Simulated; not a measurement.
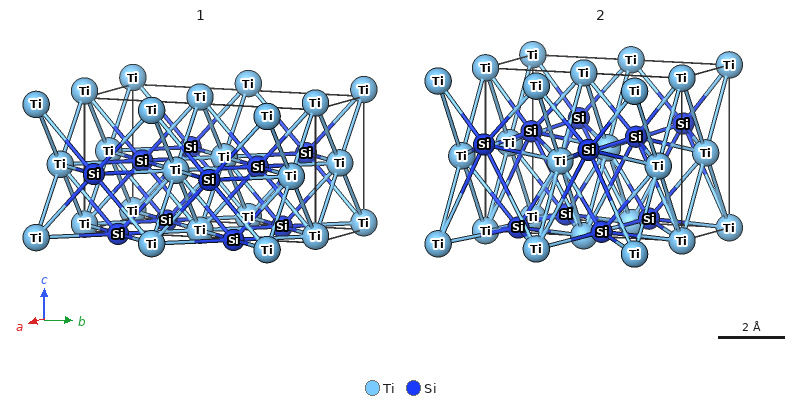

Two geometries of crystalline TiSi (set up in Pmm2) (coarse preliminary run), drawn at one scale. One is the start of a relaxation, the other its converged end. Style: ball-and-stick. Shown: the cell of the calculation, repeated 2 × 1 × 1 with one cell outlined, slightly off an axis.

Level of theory: DFT r2SCAN, scalar-relativistic, plane waves, PAW. (plane-wave cutoff 500 eV; k-point mesh 6 × 4 × 4; occupations gaussian; smearing width 0.1 eV; no spin polarisation; cell and atoms relaxed; force threshold 0.05 eV/Å; at most 80 steps)

**Which geometry has the lower energy?**

Structure 1 is the relaxed one. The largest moves relative to the cell, 0.33 Å, are those of Si atoms. Largest moves by element: Si 0.33 Å, Ti 0.21 Å. The volume changes by −1.8 %, with a 3.618 → 3.694 Å (+2.1 %), b 6.492 → 7.633 Å (+17.6 %), c 4.973 → 4.069 Å (−18.2 %). Near-neighbour distances that change, for instance: Si–Si 2.753 → 3.817 Å, Si–Si 3.038 → 3.817 Å, Si–Ti 3.556 → 2.790 Å, Si–Ti 3.460 → 2.789 Å. Among the angles between lasting bonds that change: Ti–Si–Ti 151.1° → 180.0°, Ti–Si–Ti 78.7° → 60.6°, Ti–Si–Ti 73.8° → 60.6°. The space group (tolerance 0.01 Å) goes from Pmm2 (No. 25) to Cmmm (No. 65). The energy falls by 3.525 eV per cell of the calculation in 7 accepted moves (9 points after the start). Largest force component: 3.4 eV/Å at the start, 0.0044 eV/Å at the end. The pressure goes from 16.58 to 0.00 GPa. The line search rejected the trial step at point 5 of the run, counted from 0. At 1 point the geometry stayed and the basis and grid were re-selected for the new cell (energy shift of 3.4 meV per cell of the calculation at most each time). The run took 5.9 min on 2 threads of Intel(R) Xeon(R) Processor @ 2.50GHz (Skylake/Cascade Lake), with other jobs on the host, peak memory 0.66 GiB.
